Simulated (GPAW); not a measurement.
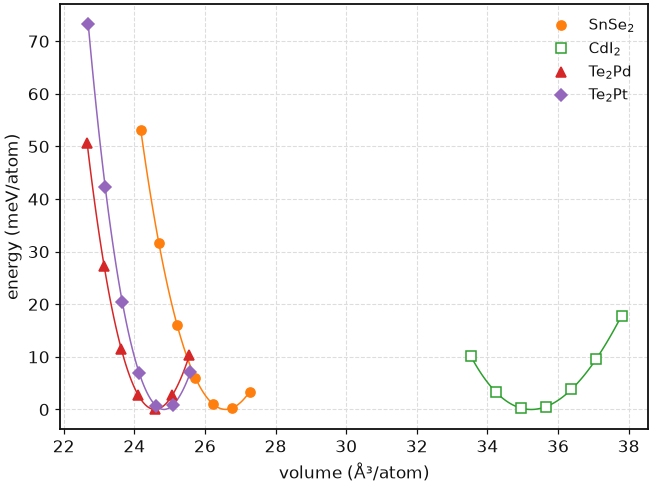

**Figure.** Energy against volume, with one curve for each compound, for CdI₂, SnSe₂, Te₂Pd and Te₂Pt (all in space group P-3m1 (No. 164)).

Settings that differ: SnSe2: k mesh 8×8×5; CdI2: k mesh 7×7×4; Te2Pd: k mesh 8×8×5; Te2Pt: k mesh 8×8×5.

The fitted equilibrium volumes, smallest first, are Te₂Pd 24.585, Te₂Pt 24.840, SnSe₂ 26.588, CdI₂ 35.239 Å³/atom. The fitted bulk moduli, smallest first, are CdI₂ 35.4, SnSe₂ 65.3, Te₂Pd 92.1, Te₂Pt 106.1 GPa.

Calculation (GPAW 26.7.0): PAW DFT in plane waves, on a grid or in atomic orbitals, no spin polarisation; energies at scaled volumes of the given cell, shape and fractions fixed, counted from the fit's minimum, third-order Birch-Murnaghan fit. Level: PBEsol.

occupations Fermi–Dirac; smearing width 0.05 eV; potentials PAW data sets made by gpaw setup for the functional; wave cutoff 600 eV.

Caveats: spin-orbit coupling left out, heavy elements (Te2Pt); the atomic fractions, and in a volume scan the shape, are frozen while scaling, which makes layered, chain and framework solids too stiff.

Cost: 4 timed runs behind this (PBEsol equation of state; inputs of 3 atoms) needed 74 s to 7.9 min of wall time each, on 1 to 4 threads or MPI ranks of various Arm Neoverse and Intel Xeon processors. The hosts were shared with other jobs.
